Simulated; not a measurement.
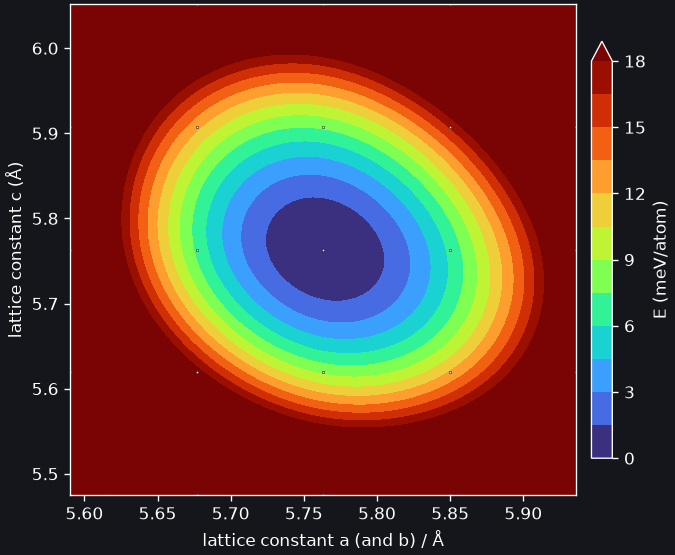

SbAs (Fm-3m, No. 225; 2 atoms in the cell). The energy is mapped over the lattice constants a and c of the conventional cell. Coordinates scanned: (1) lattice constant a (and b); (2) lattice constant c. Nothing is relaxed (symmetry fixes all fractional coordinates). Grid: 5 × 5 points. Points are written as (first, second). Energies: meV/atom, counted from the lowest grid point. Method: DFT PBEsol, scalar-relativistic, plane waves, PAW. Settings: cutoff 420 eV, k-mesh 14×14×14, gaussian smearing 0.15 eV, no spin polarisation.

Drawn: filled contours, dots at the grid points, one colour for all values above the top of the scale. Between grid points the surface is interpolated.

Estimate the position of the minimum and the force constants in these coordinates.

Answer. The interpolated minimum is at lattice constant a (and b) ≈ 5.763 Å, lattice constant c ≈ 5.763 Å. The curvatures there are about 3.6 eV/Å² and 1.6 eV/Å², with a cross term of about 0.46 eV/Å² (per cell of 2 atoms). Round the minimum the valley is somewhat tilted: raising lattice constant a (and b) shifts the best value of lattice constant c downwards (coupling k₁₂/√(k₁₁k₂₂) about 0.2).

Timing: the run behind this (2 atoms in its input) took 7.3 min (wall time) on one thread of Intel Xeon 6975P-C (Granite Rapids). Command: `dft run input.yaml --threads 1 --pin off --max-ram 2048MiB --backend cpu --events-out ev --progress --plain --runs-dir out`. The host was shared with other jobs. The program was a development build.
